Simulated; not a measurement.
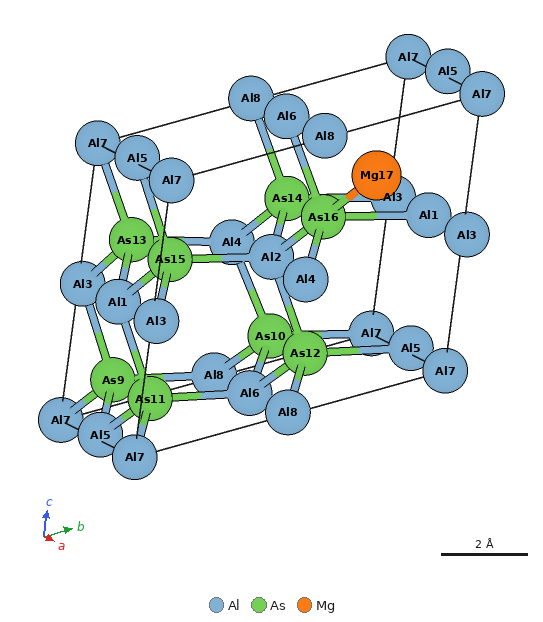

Fig. 1: The structure as given in the input (ball-and-stick view of the cell of the calculation, seen slightly off an axis; atoms are numbered from 1 in the order of the input). An atom can appear more than once, as a periodic image. Near neighbours in the periodic cell (some may lie outside the picture): Al has 4 As at 2.41 to 2.54 Å; As has 4 Al at 2.41 to 2.43 Å; As has 4 Al at 2.42 to 2.54 Å and 1 Mg at 2.49 Å; Mg has 4 As at 2.49 Å.

**Nudged elastic band of MgAl8As8 (charge +2) (part 1 of 3)**

The run: nudged elastic band of MgAl8As8 (defect cell, 17 atoms in the cell, total charge +2). Method and program: DFT PBEsol, scalar-relativistic, plane waves, PAW, no spin polarisation.

The structure derives from a Materials Project entry. It belongs to a series of runs on one base structure; here: climbing-image band for the jump of Mg by 4.01 A. Figures and captions count atoms from 1; the log counts them from 0 in places.

## Output
```
Warning: neb: disabling space-group detection — the band's intermediate images generally break the endpoint symmetry, so no spatial operation reduces the k-mesh or symmetrises the density, except that a semilocal band can use its path's symmetry ahead of convergence; time reversal is kept, so that k and −k are solved as one point where they differ and the mesh holds both, and exact exchange and, on two spinor components, a DFT+U term hold to it where the run has them: on two components no moment then forms, and a state that bears one, which a typed moment (crystal.atoms[].spin; refused beside efield: under a hybrid functional) reaches, can lie lower, under hf by electronvolts; crystal.symmetry.detect: false (a key that needs symmetry detection or time reversal refuses this as the deck is read) with time_reversal: false beside it drops time reversal too
Engine: dft, x86_64-unknown-linux-gnu
Pseudopotentials: kind: paw
Pseudopotential: Al, paw, valence charge 3, recommended cutoff 420 eV (normal), Al.paw
Pseudopotential: As, paw, valence charge 15, recommended cutoff 420 eV (normal), As.paw
Pseudopotential: Mg, paw, valence charge 10, recommended cutoff 420 eV (normal), Mg.paw
Functional definition: PBEsol
  exchange = pbesol_x
  correlation = pbesol_c
parallel-image band execution: 4 concurrent image workers
NEB image 0
Crystal: 17 atoms, lattice volume = 365.689 Å³
Basis set: ecut = 420 eV, 7119 PW (Γ), exchange–correlation on 108×108×108 points (8 copies of the dense FFT grid, shifted against one another)
Bands: 93, of which v1, the nominal top of the filled ones, is band 76 counted from 1 (75 counted from 0)
Symmetry: 1 space group operations
k-points: 8
Non-local potential: Al, projectors of the file, l = 0: 2, l = 1: 2, l = 2: 1
Non-local potential: As, projectors of the file, l = 0: 2, l = 1: 2, l = 2: 3, l = 3: 1
Non-local potential: Mg, projectors of the file, l = 0: 3, l = 1: 2, l = 2: 1
PAW form: soft (Blöchl's): semilocal exchange-correlation on the pseudo side does not see the compensation charge
PAW frozen core: Al, regenerated for the run's functional, and the local potential with it (the file was generated under x = pbe(κ = 0.804, μ = 0.2195149727645171), c = pbe(β = 0.06672455060314922))
PAW frozen core: As, regenerated for the run's functional, and the local potential with it (the file was generated under x = pbe(κ = 0.804, μ = 0.2195149727645171), c = pbe(β = 0.06672455060314922))
PAW frozen core: Mg, regenerated for the run's functional, and the local potential with it (the file was generated under x = pbe(κ = 0.804, μ = 0.2195149727645171), c = pbe(β = 0.06672455060314922))
PAW one-centre angular grid: Al, 110 points (default); XC on 64 Gauss nodes
PAW one-centre angular grid: As, 590 points (default); XC on 64 Gauss nodes
PAW one-centre angular grid: Mg, 110 points (default); XC on 64 Gauss nodes
Initial density: superposition of atomic densities (neutral atoms scaled as one to the charged cell's electrons: chi_scale 0, normalization atom), corrected by the library's trained network
Initial wavefunctions: pseudopotential atomic-orbital guess
Functional: x = pbesol(κ = 0.804, μ = 0.12345679012345678), c = pbesol(β = 0.046)
SCF iter   1: F=—  HF=-44635.000169 eV  |F-HF|=—  |Δ(HF+E_count)|=         —  Δρ=2.91e-2  dr2=4.65e0  ethr=1.77e-3  ⟨swp⟩=6.9  Hψ=2888  notcnv=0  defer=20
preconditioner: auto → Resta (q_TF=auto, 2.357 Å⁻¹)  ε∞=4.3  [insulator: Δε(μ)=1.364 eV  Ē_g=8.610 eV  σ=0.020 eV  W_gap=1.00  n_scr=64 (ndim 8)  ℏωp=15.5 eV  f_vac=0.002  D(μ)=0.00/eV (n_scr^D=0)  ε∞_Penn≈4.3]
SCF iter   2: F=—  HF=-44633.363733 eV  |F-HF|=—  |Δ(HF+E_count)|=    1.64e0  Δρ=1.41e-2  dr2=8.68e-1  ethr=1.77e-3  ⟨swp⟩=4.0  Hψ=1553  notcnv=0  defer=76
SCF iter   3: F=—  HF=-44632.897031 eV  |F-HF|=—  |Δ(HF+E_count)|=   4.67e-1  Δρ=4.34e-3  dr2=6.03e-2  ethr=5.71e-4  ⟨swp⟩=4.0  Hψ=1365  notcnv=0  defer=76
SCF iter   4: F=—  HF=-44632.864283 eV  |F-HF|=—  |Δ(HF+E_count)|=   3.27e-2  Δρ=1.20e-3  dr2=4.25e-3  ethr=3.97e-5  ⟨swp⟩=2.4  Hψ=1322  notcnv=0  defer=76
SCF iter   5: F=—  HF=-44632.864069 eV  |F-HF|=—  |Δ(HF+E_count)|=   2.14e-4  Δρ=1.98e-4  dr2=2.29e-4  ethr=2.79e-6  ⟨swp⟩=2.0  Hψ=1287  notcnv=0  defer=76
SCF iter   6: F=—  HF=-44632.864166 eV  |F-HF|=—  |Δ(HF+E_count)|=   9.66e-5  Δρ=6.11e-5  dr2=2.36e-5  ethr=1.51e-7  ⟨swp⟩=2.0  Hψ=1270  notcnv=0  defer=76
SCF iter   7: F=—  HF=-44632.864217 eV  |F-HF|=—  |Δ(HF+E_count)|=   5.09e-5  Δρ=1.21e-5  dr2=6.60e-7  ethr=1.55e-8  ⟨swp⟩=2.0  Hψ=1352  notcnv=0  defer=76
SCF iter   8: F=—  HF=-44632.864217 eV  |F-HF|=—  |Δ(HF+E_count)|=   3.56e-7  Δρ=4.86e-6  dr2=1.37e-7  ethr=6.58e-11  ⟨swp⟩=5.0  Hψ=2941  notcnv=0
SCF iter   9: F=-44632.864217 eV  HF=-44632.864217 eV  |F-HF|=7.60e-9  |Δ(HF+E_count)|=   1.84e-7  Δρ=1.75e-6  dr2=1.47e-8  ethr=6.58e-11  ⟨swp⟩=4.0  Hψ=2568  notcnv=0
SCF 1 converged in 9 iterations: F = -44632.864217 eV  dr2 = 1.47e-8
  greatest PAW one-centre occupation: 1.000 electrons in one spin orbital (limit 2), on the Mg atom at site 16 (counted from 0), in its partial waves of l = 0
NSCF: frozen V_eff on 8 k-points
NEB image 6
SCF iter   1: F=—  HF=-44635.000166 eV  |F-HF|=—  |Δ(HF+E_count)|=         —  Δρ=2.91e-2  dr2=4.65e0  ethr=1.77e-3  ⟨swp⟩=7.0  Hψ=2880  notcnv=0  defer=19
SCF iter   2: F=—  HF=-44633.363767 eV  |F-HF|=—  |Δ(HF+E_count)|=    1.64e0  Δρ=1.41e-2  dr2=8.69e-1  ethr=1.77e-3  ⟨swp⟩=3.9  Hψ=1552  notcnv=0  defer=76
SCF iter   3: F=—  HF=-44632.896753 eV  |F-HF|=—  |Δ(HF+E_count)|=   4.67e-1  Δρ=4.33e-3  dr2=6.00e-2  ethr=5.72e-4  ⟨swp⟩=3.9  Hψ=1364  notcnv=0  defer=76
SCF iter   4: F=—  HF=-44632.864260 eV  |F-HF|=—  |Δ(HF+E_count)|=   3.25e-2  Δρ=1.20e-3  dr2=4.22e-3  ethr=3.95e-5  ⟨swp⟩=2.4  Hψ=1322  notcnv=0  defer=76
SCF iter   5: F=—  HF=-44632.864070 eV  |F-HF|=—  |Δ(HF+E_count)|=   1.90e-4  Δρ=1.98e-4  dr2=2.28e-4  ethr=2.78e-6  ⟨swp⟩=2.0  Hψ=1272  notcnv=0  defer=76
SCF iter   6: F=—  HF=-44632.864168 eV  |F-HF|=—  |Δ(HF+E_count)|=   9.80e-5  Δρ=6.18e-5  dr2=2.40e-5  ethr=1.50e-7  ⟨swp⟩=2.0  Hψ=1276  notcnv=0  defer=76
SCF iter   7: F=—  HF=-44632.864217 eV  |F-HF|=—  |Δ(HF+E_count)|=   4.90e-5  Δρ=1.40e-5  dr2=9.76e-7  ethr=1.58e-8  ⟨swp⟩=2.0  Hψ=1352  notcnv=0  defer=76
SCF iter   8: F=—  HF=-44632.864217 eV  |F-HF|=—  |Δ(HF+E_count)|=   3.46e-7  Δρ=5.95e-6  dr2=1.74e-7  ethr=6.58e-11  ⟨swp⟩=5.0  Hψ=3144  notcnv=0
SCF iter   9: F=-44632.864217 eV  HF=-44632.864217 eV  |F-HF|=8.13e-9  |Δ(HF+E_count)|=   8.95e-8  Δρ=1.92e-6  dr2=1.73e-8  ethr=6.58e-11  ⟨swp⟩=4.0  Hψ=2567  notcnv=0
SCF 2 converged in 9 iterations: F = -44632.864217 eV  dr2 = 1.73e-8
[... from here on the iterations of each SCF are left out, up to the last one ...]
NSCF: frozen V_eff on 8 k-points
NEB end point (image 0): max|allowed force component| = 1.459e-2 eV/Å (the criterion of neb.relax_end_points is 1.000e-2)
NEB end point (image 6): max|allowed force component| = 1.459e-2 eV/Å (the criterion of neb.relax_end_points is 1.000e-2)
NEB image 1
preconditioner: auto → Resta (q_TF=auto, 2.357 Å⁻¹)  ε∞=4.3  [insulator: Δε(μ)=1.121 eV  Ē_g=8.587 eV  σ=0.020 eV  W_gap=1.00  n_scr=64 (ndim 8)  ℏωp=15.5 eV  f_vac=0.003  D(μ)=0.00/eV (n_scr^D=0)  ε∞_Penn≈4.3]
SCF 3 converged in 9 iterations: F = -44630.557764 eV  dr2 = 1.58e-8
NEB image 2
preconditioner: auto → Resta (q_TF=auto, 2.357 Å⁻¹)  ε∞=4.3  [insulator: Δε(μ)=0.642 eV  Ē_g=8.537 eV  σ=0.020 eV  W_gap=1.00  n_scr=64 (ndim 8)  ℏωp=15.5 eV  f_vac=0.004  D(μ)=0.00/eV (n_scr^D=0)  ε∞_Penn≈4.3]
SCF 4 converged in 9 iterations: F = -44621.569186 eV  dr2 = 4.51e-8
NEB image 3
preconditioner: auto → Resta (q_TF=auto, 2.357 Å⁻¹)  ε∞=4.3  [insulator: Δε(μ)=0.392 eV  Ē_g=8.510 eV  σ=0.020 eV  W_gap=1.00  n_scr=64 (ndim 8)  ℏωp=15.5 eV  f_vac=0.003  D(μ)=0.00/eV (n_scr^D=0)  ε∞_Penn≈4.3]
SCF 5 converged in 10 iterations: F = -44614.011839 eV  dr2 = 1.07e-8
NEB image 4
preconditioner: auto → Resta (q_TF=auto, 2.357 Å⁻¹)  ε∞=4.3  [insulator: Δε(μ)=0.641 eV  Ē_g=8.537 eV  σ=0.020 eV  W_gap=1.00  n_scr=64 (ndim 8)  ℏωp=15.5 eV  f_vac=0.003  D(μ)=0.00/eV (n_scr^D=0)  ε∞_Penn≈4.3]
SCF 6 converged in 9 iterations: F = -44621.526335 eV  dr2 = 4.60e-8
NEB image 5
SCF 7 converged in 9 iterations: F = -44630.539396 eV  dr2 = 1.61e-8
NEB iter   1: max|band force component| = 5.014e1 eV/Å  barrier→ = 18.8524 eV  barrier← = 18.8524 eV  Δτ_max = 0.1963 Å  (64 SCF iters)
NEB image 1
Initial density: handed on by an earlier stage of this run
Initial wavefunctions: those handed on with the density
preconditioner: auto → Resta (q_TF=auto, 2.357 Å⁻¹)  ε∞=4.4  [insulator: Δε(μ)=0.975 eV  Ē_g=8.384 eV  σ=0.020 eV  W_gap=1.00  n_scr=64 (ndim 8)  ℏωp=15.5 eV  f_vac=0.011  D(μ)=0.00/eV (n_scr^D=0)  ε∞_Penn≈4.4]
SCF 8 converged in 9 iterations: F = -44632.109069 eV  dr2 = 1.20e-8
NEB image 2
preconditioner: auto → Resta (q_TF=auto, 2.357 Å⁻¹)  ε∞=4.5  [insulator: Δε(μ)=0.665 eV  Ē_g=8.357 eV  σ=0.020 eV  W_gap=1.00  n_scr=64 (ndim 8)  ℏωp=15.5 eV  f_vac=0.012  D(μ)=0.00/eV (n_scr^D=0)  ε∞_Penn≈4.5]
SCF 9 converged in 9 iterations: F = -44629.247107 eV  dr2 = 1.49e-8
NEB image 3
preconditioner: auto → Resta (q_TF=auto, 2.357 Å⁻¹)  ε∞=4.5  [insulator: Δε(μ)=0.520 eV  Ē_g=8.343 eV  σ=0.020 eV  W_gap=1.00  n_scr=64 (ndim 8)  ℏωp=15.5 eV  f_vac=0.013  D(μ)=0.00/eV (n_scr^D=0)  ε∞_Penn≈4.5]
SCF 10 converged in 9 iterations: F = -44625.912974 eV  dr2 = 1.45e-8
NEB image 4
preconditioner: auto → Resta (q_TF=auto, 2.357 Å⁻¹)  ε∞=4.5  [insulator: Δε(μ)=0.663 eV  Ē_g=8.357 eV  σ=0.020 eV  W_gap=1.00  n_scr=64 (ndim 8)  ℏωp=15.5 eV  f_vac=0.012  D(μ)=0.00/eV (n_scr^D=0)  ε∞_Penn≈4.5]
SCF 11 converged in 9 iterations: F = -44629.227603 eV  dr2 = 1.44e-8
NEB image 5
preconditioner: auto → Resta (q_TF=auto, 2.357 Å⁻¹)  ε∞=4.4  [insulator: Δε(μ)=0.974 eV  Ē_g=8.384 eV  σ=0.020 eV  W_gap=1.00  n_scr=64 (ndim 8)  ℏωp=15.5 eV  f_vac=0.011  D(μ)=0.00/eV (n_scr^D=0)  ε∞_Penn≈4.4]
SCF 12 converged in 9 iterations: F = -44632.098216 eV  dr2 = 1.10e-8
NEB iter   2: max|band force component| = 1.900e1 eV/Å  barrier→ = 6.9512 eV  barrier← = 6.9512 eV  Δτ_max = 0.1965 Å  (45 SCF iters)
[... from here on the SCF iterations and repeated set-up lines of each step are left out, up to the last step ...]
NEB image 1
SCF 13 converged in 7 iterations: F = -44632.310084 eV  dr2 = 7.07e-8
NEB image 2
SCF 14 converged in 8 iterations: F = -44630.869195 eV  dr2 = 3.17e-8
NEB image 3
SCF 15 converged in 8 iterations: F = -44629.394667 eV  dr2 = 3.49e-8
NEB image 4
SCF 16 converged in 8 iterations: F = -44630.858425 eV  dr2 = 3.13e-8
NEB image 5
SCF 17 converged in 7 iterations: F = -44632.299965 eV  dr2 = 7.04e-8
NEB iter   3: max|band force component| = 1.041e1 eV/Å  barrier→ = 3.4696 eV  barrier← = 3.4696 eV  Δτ_max = 0.1967 Å  (38 SCF iters)
NEB image 1
SCF 18 converged in 7 iterations: F = -44632.435057 eV  dr2 = 4.21e-8
NEB image 2
SCF 19 converged in 8 iterations: F = -44631.642515 eV  dr2 = 3.25e-8
NEB image 3
SCF 20 converged in 8 iterations: F = -44630.944092 eV  dr2 = 2.93e-8
NEB image 4
SCF 21 converged in 8 iterations: F = -44631.639204 eV  dr2 = 3.34e-8
NEB image 5
SCF 22 converged in 7 iterations: F = -44632.426577 eV  dr2 = 4.23e-8
NEB iter   4: max|band force component| = 5.393e0 eV/Å  barrier→ = 1.9201 eV  barrier← = 1.9201 eV  Δτ_max = 0.1968 Å  (38 SCF iters)
NEB image 1
SCF 23 converged in 7 iterations: F = -44632.455139 eV  dr2 = 1.06e-8
NEB image 2
SCF 24 converged in 8 iterations: F = -44631.865576 eV  dr2 = 1.32e-8
NEB image 3
SCF 25 converged in 8 iterations: F = -44631.732404 eV  dr2 = 1.44e-8
NEB image 4
SCF 26 converged in 8 iterations: F = -44631.865910 eV  dr2 = 1.37e-8
NEB image 5
SCF 27 converged in 7 iterations: F = -44632.448593 eV  dr2 = 1.10e-8
NEB iter   5: max|band force component| = 2.931e0 eV/Å  barrier→ = 1.1318 eV  barrier← = 1.1318 eV  Δτ_max = 0.1966 Å  (38 SCF iters)
NEB image 1
SCF 28 converged in 6 iterations: F = -44632.451581 eV  dr2 = 5.11e-8
NEB image 2
SCF 29 converged in 7 iterations: F = -44631.930932 eV  dr2 = 2.02e-8
NEB image 3
SCF 30 converged in 8 iterations: F = -44632.181530 eV  dr2 = 2.70e-8
NEB image 4
SCF 31 converged in 7 iterations: F = -44631.932628 eV  dr2 = 1.99e-8
NEB image 5
SCF 32 converged in 6 iterations: F = -44632.444301 eV  dr2 = 5.12e-8
NEB iter   6: max|band force component| = 1.174e0 eV/Å  barrier→ = 0.9333 eV  barrier← = 0.9333 eV  Δτ_max = 0.1738 Å  (34 SCF iters)
NEB image 1
SCF 33 converged in 7 iterations: F = -44632.402303 eV  dr2 = 1.40e-8
NEB image 2
SCF 34 converged in 7 iterations: F = -44631.969764 eV  dr2 = 7.16e-8
NEB image 3
SCF 35 converged in 8 iterations: F = -44632.279291 eV  dr2 = 1.20e-8
NEB image 4
SCF 36 converged in 7 iterations: F = -44631.972270 eV  dr2 = 7.34e-8
NEB image 5
SCF 37 converged in 7 iterations: F = -44632.394967 eV  dr2 = 1.41e-8
NEB iter   7: max|band force component| = 7.746e-1 eV/Å  barrier→ = 0.8945 eV  barrier← = 0.8945 eV  Δτ_max = 0.1467 Å  (36 SCF iters)
NEB image 1
SCF 38 converged in 7 iterations: F = -44632.360802 eV  dr2 = 8.87e-9
NEB image 2
SCF 39 converged in 7 iterations: F = -44631.995643 eV  dr2 = 5.18e-8
NEB image 3
SCF 40 converged in 8 iterations: F = -44632.323905 eV  dr2 = 1.43e-8
NEB image 4
SCF 41 converged in 7 iterations: F = -44631.999609 eV  dr2 = 5.29e-8
NEB image 5
SCF 42 converged in 7 iterations: F = -44632.352262 eV  dr2 = 8.69e-9
NEB iter   8: max|band force component| = 5.498e-1 eV/Å  barrier→ = 0.8686 eV  barrier← = 0.8686 eV  Δτ_max = 0.1997 Å  (36 SCF iters)
NEB image 1
SCF 43 converged in 7 iterations: F = -44632.281836 eV  dr2 = 1.16e-8
NEB image 2
SCF 44 converged in 7 iterations: F = -44632.060377 eV  dr2 = 5.45e-8
NEB image 3
SCF 45 converged in 8 iterations: F = -44631.988642 eV  dr2 = 1.91e-8
NEB image 4
SCF 46 converged in 7 iterations: F = -44632.065390 eV  dr2 = 5.73e-8
NEB image 5
SCF 47 converged in 7 iterations: F = -44632.271765 eV  dr2 = 1.26e-8
NEB iter   9: max|band force component| = 1.550e0 eV/Å  barrier→ = 0.8756 eV  barrier← = 0.8756 eV  Δτ_max = 0.1007 Å  (36 SCF iters)
NEB image 1
SCF 48 converged in 6 iterations: F = -44632.309307 eV  dr2 = 4.77e-8
NEB image 2
SCF 49 converged in 7 iterations: F = -44632.042253 eV  dr2 = 1.05e-8
NEB image 3
SCF 50 converged in 8 iterations: F = -44632.315618 eV  dr2 = 1.15e-8
NEB image 4
SCF 51 converged in 7 iterations: F = -44632.046191 eV  dr2 = 1.15e-8
NEB image 5
SCF 52 converged in 6 iterations: F = -44632.300978 eV  dr2 = 5.20e-8
```

Cost: a run of the PBEsol path search behind this (17 atoms in its input) took 5.8 min on 4 threads of Arm Neoverse V2, with a peak memory of 2.1 GiB. Launch command: `dft run input.yaml --threads 4 --pin off --max-ram 8192MiB --backend cpu --events-out ev --progress --plain --runs-dir out`. The host was shared, so the time is rough. The program was a development build.
